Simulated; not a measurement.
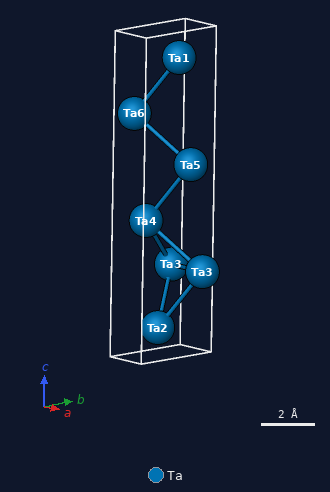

Figure 1. The structure as given in the input (ball-and-stick view of the cell of the calculation, seen slightly off an axis; atoms are numbered from 1 in the order of the input). An atom can appear more than once, as a periodic image. Near neighbours in the periodic cell (some may lie outside the picture): Ta has 10 Ta at 2.29 to 2.93 Å; Ta has 12 Ta at 2.93 Å.

**Mending a single-point calculation on Ta**

System: Ta (C2/m, 6 atoms in the cell).
Method of run 1: DFT, LDA, plane waves, PAW, PAW set soft_1, no spin polarisation.

The structure derives from an entry of the Crystallography Open Database. Some settings of this run were made unusual or wrong on purpose. Text and figures count atoms from 1; the logs count them from 0 in places.

## Input file, run 1
```yaml
crystal:
  lattice:
    - [-2.0699878313, -2.0699878313, 0.0]
    - [2.0699878313, -2.0699878313, 0.0]
    - [0.6899959438, -1.3799918875, 12.4199269876]
  atoms:
    - { symbol: Ta, position: [-0.152775, -0.458325, 0.91665] }
    - { symbol: Ta, position: [0.4861138889, 0.4583416667, 0.0833166667] }
    - { symbol: Ta, position: [-0.0416638889, -0.1249916667, 0.2499833333] }
    - { symbol: Ta, position: [0.4305583333, 0.291675, 0.41665] }
    - { symbol: Ta, position: [-0.0972194444, -0.2916583333, 0.5833166667] }
    - { symbol: Ta, position: [0.3750027778, 0.1250083333, 0.7499833333] }
basis:
  ecutwfc: 420
kpoints:
  mp_grid: { grid: [1, 1, 1] }
hamiltonian:
  xc: lda
  pseudopotentials: { kind: paw, paw: { folder: soft_1 } }
scf:
  occupations: { method: gaussian, width: 0.15 }
  max_iter: 100
output:
  forces: true
  eigenvalues: true
  stress: true
```

Launched with:
```bash
dft run input.yaml --threads 2 --pin off --max-ram 4096MiB --backend cpu --events-out ev --progress --plain --runs-dir out
```

Hardware: 2 threads of Arm Neoverse N1, 98 GiB of memory available, shared host.

## Output, shortened to warnings, some set-up lines, iterations and results (run 1)
```
Warning: [file] the record states the generating functional pbe (its physics header spells it `PBE`), which answers neither for hamiltonian.xc's functional nor for the lda family's — results may be inconsistent (PPs are generated against a specific XC)
Basis set: ecut = 420 eV, 2047 PW (Γ)
Symmetry: 4 space group operations
k-points: 1
Initial density: superposition of atomic densities (chi_scale 0.1, normalization cell)
[...]
SCF iter   1: F=—  HF=-58110.543038 eV  |F-HF|=—  |Δ(HF+E_count)|=         —  Δρ=1.23e-1  dr2=3.44e1  ethr=3.10e-3  ⟨swp⟩=4.0  Hψ=166  notcnv=0
SCF iter   2: F=—  HF=-58107.802042 eV  |F-HF|=—  |Δ(HF+E_count)|=    2.74e0  Δρ=6.85e-2  dr2=7.50e0  ethr=3.10e-3  ⟨swp⟩=3.0  Hψ=76  notcnv=0
SCF iter   3: F=—  HF=-58106.914623 eV  |F-HF|=—  |Δ(HF+E_count)|=   8.87e-1  Δρ=2.86e-2  dr2=2.15e0  ethr=3.10e-3  ⟨swp⟩=2.0  Hψ=70  notcnv=0
SCF iter   4: F=—  HF=-58106.790533 eV  |F-HF|=—  |Δ(HF+E_count)|=   1.24e-1  Δρ=7.81e-3  dr2=1.05e-1  ethr=2.76e-3  ⟨swp⟩=1.0  Hψ=55  notcnv=0
SCF iter   5: F=—  HF=-58106.781222 eV  |F-HF|=—  |Δ(HF+E_count)|=   9.31e-3  Δρ=3.54e-3  dr2=2.78e-2  ethr=1.35e-4  ⟨swp⟩=1.0  Hψ=47  notcnv=0
SCF iter   6: F=—  HF=-58106.778943 eV  |F-HF|=—  |Δ(HF+E_count)|=   2.28e-3  Δρ=1.26e-3  dr2=9.55e-3  ethr=3.56e-5  ⟨swp⟩=1.0  Hψ=47  notcnv=0
SCF iter   7: F=—  HF=-58106.778641 eV  |F-HF|=—  |Δ(HF+E_count)|=   3.02e-4  Δρ=2.71e-4  dr2=2.22e-4  ethr=1.22e-5  ⟨swp⟩=1.0  Hψ=47  notcnv=0
SCF iter   8: F=—  HF=-58106.778618 eV  |F-HF|=—  |Δ(HF+E_count)|=   2.33e-5  Δρ=8.81e-5  dr2=1.72e-5  ethr=2.84e-7  ⟨swp⟩=3.0  Hψ=50  notcnv=0
SCF iter   9: F=—  HF=-58106.778630 eV  |F-HF|=—  |Δ(HF+E_count)|=   1.24e-5  Δρ=2.49e-5  dr2=4.59e-6  ethr=2.20e-8  ⟨swp⟩=2.0  Hψ=59  notcnv=0
SCF iter  10: F=—  HF=-58106.778630 eV  |F-HF|=—  |Δ(HF+E_count)|=   1.72e-7  Δρ=1.07e-5  dr2=1.58e-6  ethr=5.89e-9  ⟨swp⟩=1.0  Hψ=47  notcnv=0
SCF iter  11: F=-58106.778630 eV  HF=-58106.778630 eV  |F-HF|=1.30e-8  |Δ(HF+E_count)|=   3.41e-8  Δρ=2.32e-6  dr2=1.54e-8  ethr=1.28e-10  ⟨swp⟩=7.0  Hψ=178  notcnv=0
SCF 1 converged in 11 iterations: F = -58106.778630 eV  dr2 = 1.54e-8
SCF converged after 11 iterations
Free energy (F): -58106.778630 eV
Harris-Foulkes:  -58106.778630 eV  (|F-HF|=1.30e-8)
Internal energy: -58106.482939 eV  (E = F + TS)
E sigma→0 (E₀):  -58106.630785 eV
Entropy (-TS):   -0.295691 eV (-49.282 meV/atom)
Fermi energy:    19.460941 eV
--- Per-component energies (eV) ---
  E_band       = -613.766610
  E_kinetic    = 2380.726625
  E_local      = -3388.738406  (includes V_loc(G=0)·N_el)
  E_nonlocal   = -32.382420
  E_hartree    = 1244.395083
  E_xc         = -1921.703412
  E_vxc        = -1417.520566  (∫ρ·V_xc dr)
  E_paw        = -48346.225307  (= ΣΔE_a)
  E_vpaw       = -644.643651  (= ΣTr[D̂ρ^β])
  E_aug_tail   = 0.000582  (compensation charges beyond the density's cutoff)
  E_ewald      = -8044.109667
  E_core_change = 1.553983  (= ΣΔE_core)
  E_smearing   = -0.295691  (= −TS)
  E_closure    = -0.000000  (closes the sum)
  Σ components = -58106.778630   (vs F -58106.778630, Δ=0.00e0)
--- Forces (eV/Å), atoms counted from 1 ---
  atom   1  Ta    -1.20513583    -1.20513583     1.95308454
  atom   2  Ta     1.20513583     1.20513583    -1.95308454
  atom   3  Ta     0.12999846     0.12999846     1.96527834
  atom   4  Ta     0.51011350     0.51011350    -1.42819115
  atom   5  Ta    -0.51011350    -0.51011350     1.42819115
  atom   6  Ta    -0.12999846    -0.12999846    -1.96527834
  max |Σ_I F_I| component: 2.22e-16 eV/Å
--- Stress (GPa, compression-positive) ---
        2.344076     -19.455860      -1.209711
      -19.455860       2.344076      -1.209711
       -1.209711      -1.209711      21.363001
  P = ⅓ Tr σ = 8.6837 GPa (86.837 kbar)
```

**What went wrong, and how is the input to be mended?**

A setting was made wrong on purpose: one k-point for a small cell (`kpoints.mp_grid.grid`). One point cannot sample the zone of a small cell. The program still converged; that alone doesn't make its numbers results for the intended system. The program warns: the PAW datasets were made with another functional. The mesh needn't hold the band edges, so the true gap of this method can differ.

A run of the same system that converges differs from this input as follows (lines with − go, lines with + come):
```diff
-  mp_grid: { grid: [1, 1, 1] }
+  mp_grid: { grid: [15, 15, 4] }
-  max_iter: 100
```

## Output, shortened to warnings, some set-up lines, iterations and results (run 2)
```
Warning: [file] the record states the generating functional pbe (its physics header spells it `PBE`), which answers neither for hamiltonian.xc's functional nor for the lda family's — results may be inconsistent (PPs are generated against a specific XC)
Warning: crystal.symmetry: narrowed to the stabiliser of the k-point mesh — unitary ops 4 → 2; excluded 2 operations that carry a point of the 15×15×4 mesh (shift [0, 0, 0]) off the mesh (the run samples exactly the mesh kpoints.mp_grid names, as under crystal.symmetry.detect: false, and its converged state has the mesh's symmetry, not the crystal's; ε∞, the Born charges and the force constants …
Basis set: ecut = 420 eV, 2047 PW (Γ)
Symmetry: 2 space group operations
k-points: 451 of 900
Initial density: superposition of atomic densities (chi_scale 0.1, normalization cell)
[...]
SCF iter   1: F=—  HF=-58097.980441 eV  |F-HF|=—  |Δ(HF+E_count)|=         —  Δρ=4.65e-2  dr2=3.37e0  ethr=3.10e-3  ⟨swp⟩=5.0  Hψ=80720  notcnv=0
SCF iter   2: F=—  HF=-58097.382300 eV  |F-HF|=—  |Δ(HF+E_count)|=   5.98e-1  Δρ=2.60e-2  dr2=6.77e-1  ethr=3.10e-3  ⟨swp⟩=2.0  Hψ=27304  notcnv=0  defer=512
SCF iter   3: F=—  HF=-58097.157771 eV  |F-HF|=—  |Δ(HF+E_count)|=   2.25e-1  Δρ=9.79e-3  dr2=1.18e-1  ethr=8.68e-4  ⟨swp⟩=3.0  Hψ=38372  notcnv=0  defer=514
SCF iter   4: F=—  HF=-58097.125959 eV  |F-HF|=—  |Δ(HF+E_count)|=   3.18e-2  Δρ=8.96e-4  dr2=1.50e-3  ethr=1.51e-4  ⟨swp⟩=2.3  Hψ=29878  notcnv=0  defer=514
SCF iter   5: F=—  HF=-58097.125729 eV  |F-HF|=—  |Δ(HF+E_count)|=   2.29e-4  Δρ=1.75e-4  dr2=6.13e-5  ethr=1.93e-6  ⟨swp⟩=2.2  Hψ=27737  notcnv=0  defer=514
SCF iter   6: F=—  HF=-58097.125715 eV  |F-HF|=—  |Δ(HF+E_count)|=   1.47e-5  Δρ=4.39e-5  dr2=3.69e-6  ethr=7.86e-8  ⟨swp⟩=2.0  Hψ=27389  notcnv=0  defer=514
SCF iter   7: F=-58097.125714 eV  HF=-58097.125714 eV  |F-HF|=3.11e-8  |Δ(HF+E_count)|=   8.96e-7  Δρ=8.79e-6  dr2=8.07e-8  ethr=1.28e-10  ⟨swp⟩=8.5  Hψ=96364  notcnv=0
SCF 1 converged in 7 iterations: F = -58097.125714 eV  dr2 = 8.07e-8
SCF converged after 7 iterations
Free energy (F): -58097.125714 eV
Harris-Foulkes:  -58097.125714 eV  (|F-HF|=3.11e-8)
Internal energy: -58097.056101 eV  (E = F + TS)
E sigma→0 (E₀):  -58097.090907 eV
Entropy (-TS):   -0.069613 eV (-11.602 meV/atom)
Fermi energy:    18.867187 eV
--- Per-component energies (eV) ---
  E_band       = -631.527447
  E_kinetic    = 2375.283948
  E_local      = -3350.126651  (includes V_loc(G=0)·N_el)
  E_nonlocal   = -34.501202
  E_hartree    = 1216.071037
  E_xc         = -1914.598737
  E_vxc        = -1408.732034  (∫ρ·V_xc dr)
  E_paw        = -48346.629394  (= ΣΔE_a)
  E_vpaw       = -645.589243  (= ΣTr[D̂ρ^β])
  E_aug_tail   = 0.000583  (compensation charges beyond the density's cutoff)
  E_ewald      = -8044.109667
  E_core_change = 1.553983  (= ΣΔE_core)
  E_smearing   = -0.069613  (= −TS)
  E_closure    = 0.000000  (closes the sum)
  Σ components = -58097.125714   (vs F -58097.125714, Δ=0.00e0)
--- Forces (eV/Å), atoms counted from 1 ---
  atom   1  Ta    -1.12820914    -1.12768769    -3.06624981
  atom   2  Ta     1.12820914     1.12768769     3.06624981
  atom   3  Ta    -0.28276298    -0.28303228     0.14376126
  atom   4  Ta     0.00538288     0.00541833    -0.03674212
  atom   5  Ta    -0.00538288    -0.00541833     0.03674212
  atom   6  Ta     0.28276298     0.28303228    -0.14376126
  max |Σ_I F_I| component: 0.00e0 eV/Å
--- Stress (GPa, compression-positive) ---
       -0.746811       1.876594       0.915733
        1.876594      -0.731831       0.918599
        0.915733       0.918598      13.107413
  P = ⅓ Tr σ = 3.8763 GPa (38.763 kbar)
```

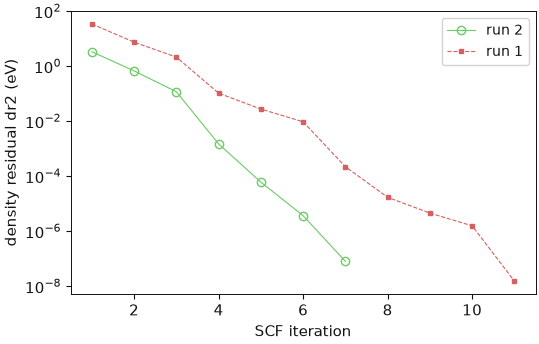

Figure 2. Convergence of the two runs: density residual dr2 against the SCF iteration. Run 2 takes 7 iterations in all, and run 1 takes 11.

## The two runs side by side

| quantity | run 1 | run 2 |
| --- | --- | --- |
| outcome | converged | converged |
| free energy per atom (eV) | −9684.4631 | −9682.8543 |
| energy per atom, smearing taken to zero (eV) | −9684.4385 | −9682.8485 |
| pressure (GPa) | 8.68 | 3.88 |
| largest force (eV/Å) | 2.592 | 3.456 |
| SCF iterations | 11 | 7 |
| irreducible k-points | 1 | 451 |
| plane waves at Γ | 2047 | 2047 |
| wall time (shared host) | 0.81 s | 1.8 min |

The free energy of run 2 is 1608.8 meV per atom higher, which comes mainly from the change of mesh; a solver setting shouldn't move a converged energy. The pressure goes from 8.68 to 3.88 GPa. The largest force goes from 2.592 to 3.456 eV/Å. The SCF takes 7 iterations against 11. The irreducible k-points go from 1 to 451.

Notes on run 2: The program warns: the PAW datasets were made with another functional; the k-point mesh lowers the symmetry that the run can use. Spin–orbit coupling is left out, which matters for Ta.
